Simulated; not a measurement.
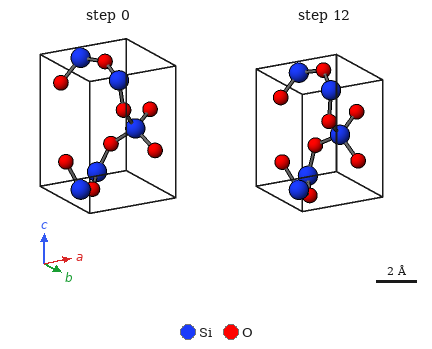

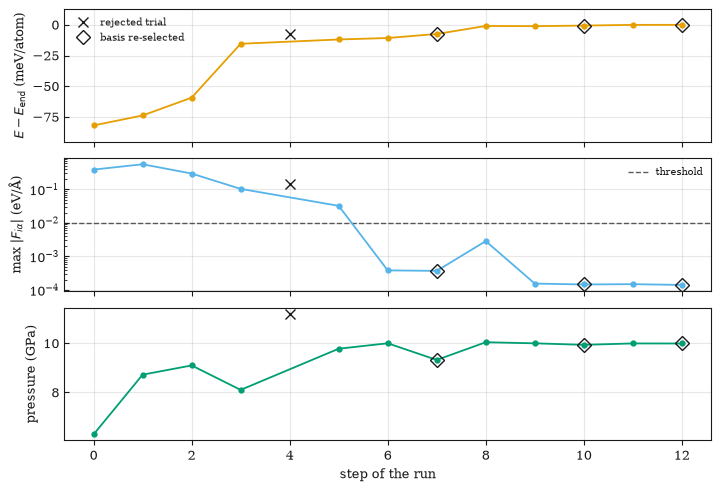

First and last geometry of a relaxation of a crystal of SiO₂ (set up in P4_12_12), with the history of the run. A ball-and-stick model of the cell of the calculation, seen from a free direction.

The run lets cell and atoms move.

All numbers below come from Kohn-Sham DFT of a periodic cell, PBE, built-in PAW.

Input file:
```yaml
crystal:
  lattice:
    - [4.982, 0.0, 0.0]
    - [0.0, 4.982, 0.0]
    - [0.0, 0.0, 6.963]
  atoms:
    - { symbol: Si, position: [0.79897, 0.20103, 0.75] }
    - { symbol: Si, position: [0.70103, 0.70103, 0.5] }
    - { symbol: Si, position: [0.20103, 0.79897, 0.25] }
    - { symbol: Si, position: [0.29897, 0.29897, 0.0] }
    - { symbol: O, position: [0.10347, 0.23989, 0.82187] }
    - { symbol: O, position: [0.26011, 0.60347, 0.07187] }
    - { symbol: O, position: [0.89653, 0.76011, 0.32187] }
    - { symbol: O, position: [0.73989, 0.39653, 0.57187] }
    - { symbol: O, position: [0.60347, 0.26011, 0.92813] }
    - { symbol: O, position: [0.76011, 0.89653, 0.67813] }
    - { symbol: O, position: [0.39653, 0.73989, 0.42813] }
    - { symbol: O, position: [0.23989, 0.10347, 0.17813] }
hamiltonian:
  xc: pbe
  pseudopotentials: { kind: paw }
kpoints:
  mp_grid: { grid: [5, 5, 3] }
scf:
  occupations: { method: fermi_dirac, width: 0.05 }
output:
  forces: true
  stress: true
  eigenvalues: true
relax:
  f_tol: 0.01
  max_steps: 40
  cell: { stress_tol: 0.05, p_target: 10.0 }
```

Launched with:
```bash
dft run input.yaml --threads 4 --pin off --max-ram 11264MiB --backend cpu --events-out ev --progress --plain --runs-dir out
```

What do the curves and the structures tell?

Answer. It converged. The energy rises by 81.9 meV per atom in 8 accepted moves (12 points after the start). With the target pressure of 10 GPa, the enthalpy E + pV changes by −122 meV per atom. The largest force component goes from 0.39 to 0.00014 eV/Å. Pressure: 6.29 GPa at the start and 9.99 GPa at the end. The line search rejected the trial step at point 4 of the run, counted from 0. At 3 points the geometry stayed and the basis and grid were re-selected for the new cell (energy shift of 3.3 meV per atom at most each time). The largest moves relative to the cell, 0.43 Å, are those of O atoms. Largest moves by element: O 0.43 Å, Si 0.25 Å. Cell: a = b 4.982 → 4.646 Å (−6.7 %), c 6.963 → 6.188 Å (−11.1 %). Volume −22.7 %. Near-neighbour distances that change, for instance: O–Si 1.604 → 1.624 Å. Among the angles between lasting bonds that change: Si–O–Si 146.6° → 127.5°. The space group stays P4_12_12 (No. 92). Cost: 36 s on 4 threads of Arm Neoverse V1, on a shared host, peak memory 0.49 GiB.
